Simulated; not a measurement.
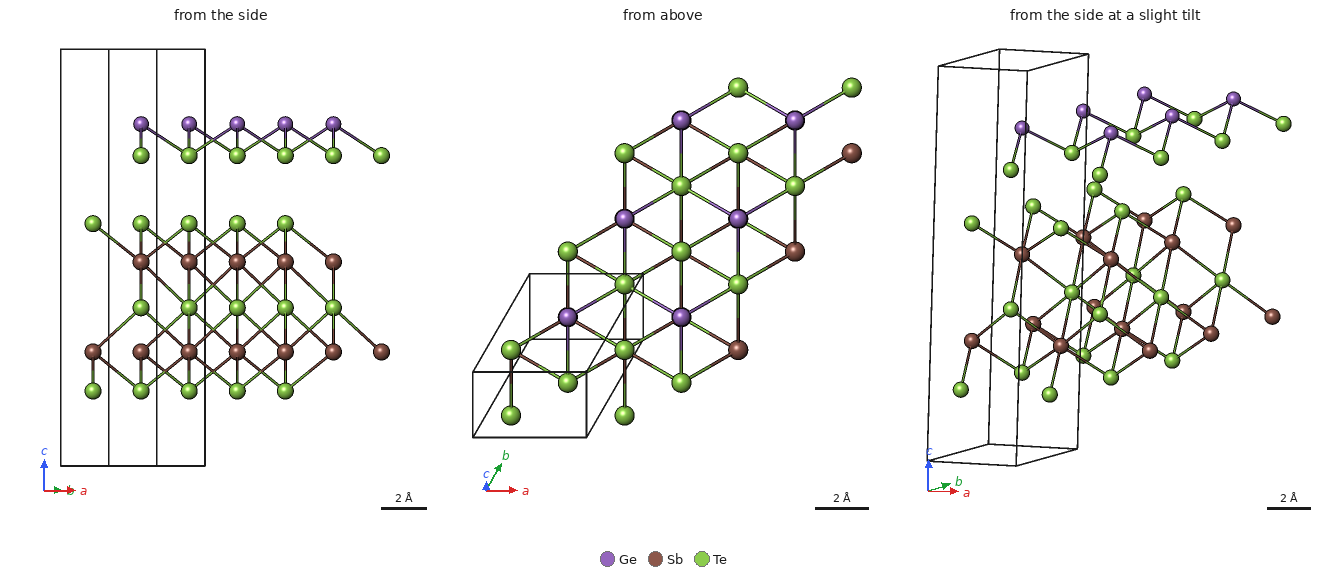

A ball-and-stick picture of a periodic slab, seen from the side, from above and from the side at a slight tilt. The surface normal points up in side views; the box is the simulation cell. 2×3 cells are drawn in the plane, with atoms at the edges repeated.

The cell holds 1 Ge, 2 Sb, 4 Te.

Are the two faces alike, and what ends them?

The top face ends in Ge, the bottom face in Te. The faces differ, so the slab can carry a dipole.

How thick is it?

About 12 Å from the lowest to the highest atom, with about 7 Å of vacuum to the next image.

Write the layer sequence, upper face first.

Seven planes: Ge / Te / Te / Sb / Te / Sb / Te.

The model was built from a structure listed in the Materials Project. The crystal was then opened or pressed together across a cut. An electronic-structure calculation with the program was run on it.

Cost: the PBE single point behind this (7 atoms in its input) needed 28 s of wall time on 2 threads of Intel Xeon 6975P-C (Granite Rapids), with a peak memory of 1.2 GiB. The host was shared with other jobs. The program was a development build.
